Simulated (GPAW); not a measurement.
System: MgCu₂, space group Fd-3m (No. 227).

Starting cell:
```xyz
6
Lattice="0.0000 3.5105 3.5105 3.5105 0.0000 3.5105 3.5105 3.5105 0.0000" Properties=species:S:1:pos:R:3 pbc="T T T"
Cu    2.6329    4.3881    2.6329
Cu    4.3881    4.3881    4.3881
Cu    4.3881    2.6329    2.6329
Cu    2.6329    2.6329    4.3881
Mg    1.7552    1.7552    1.7552
Mg    0.0000    0.0000    0.0000
```

Calculation (GPAW 26.7.0): PAW DFT in plane waves, on a grid or in atomic orbitals, no spin polarisation; energies at scaled volumes of the given cell, shape and fractions fixed, counted from the fit's minimum, third-order Birch-Murnaghan fit. Level: PBE with D3.

- k mesh: 5×5×5
- occupations: Fermi–Dirac
- smearing width: 0.05 eV
- potentials: GPAW PAW data sets (gpaw data 1.2.1)
- wave cutoff: 800 eV
- program settings: basis pw

What does the calculation give for the energy against volume? The volume takes the values 13.56, 13.84, 14.13, 14.42, 14.71, 15.00, 15.29 Å³/atom.

A third-order Birch–Murnaghan fit gives V0 = 13.91 Å³/atom, B0 = 99.9 GPa and B′ = 5.0. The energy is 2.97 meV/atom at volume 13.56 Å³/atom and 35.11 meV/atom at 15.29 Å³/atom; the lowest computed point is at volume 13.84 Å³/atom (0.09 meV/atom), in a single well.

```
volume (Å³/atom)  energy (meV/atom)
           13.56               2.97
           13.84               0.09
           14.13               1.08
           14.42               5.44
           14.71              12.79
           15.00              22.80
           15.29              35.11
```

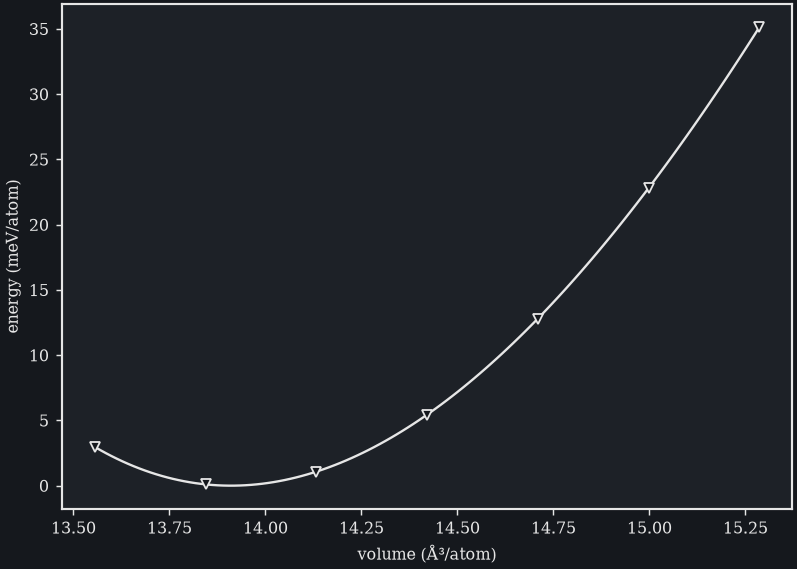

The PBE+D3 equation of state behind this (6 atoms in its input) took 7.4 min of wall time on one thread of Arm Neoverse V2. The host was shared with other jobs, which can slow a run.
